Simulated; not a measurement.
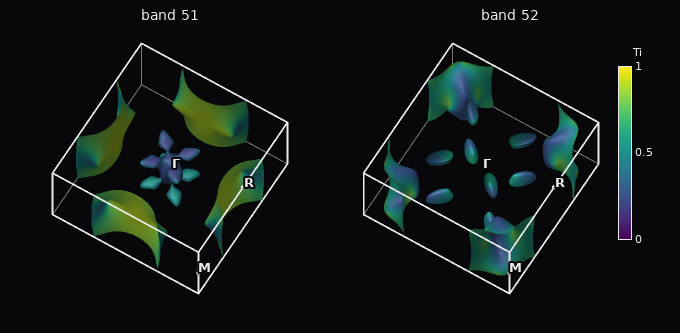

Fermi surface of LuTiGe (P4/nmm), coloured by the weight of the states on Ti (Voronoi cells).

Level of theory: DFT PBE, scalar-relativistic, plane waves, PAW; levels and slopes on a dense k mesh at the converged density. Started with collinear moments, which vanished: the result is non-magnetic and both spins have the same bands. The levels come from a k mesh of 28×28×14 points. The geometry was not relaxed. The cell comes from a database of computed structures, not from a measurement.

How much Ti character do the sheets have, and what else?

Answer. Band 51: Ti (64 %), Lu (20 %) and Ge (16 %). Band 52: Ti (51 %), Lu (35 %) and Ge (13 %).

Spin-orbit coupling is left out; with Lu it can split, shift or remove sheets.

Time and hardware: the run behind this (6 atoms in its input) needed 14 min of wall time on 2 threads of Arm Neoverse N1, with a peak memory of 4.8 GiB. The host was shared with other jobs. The program was a development build.
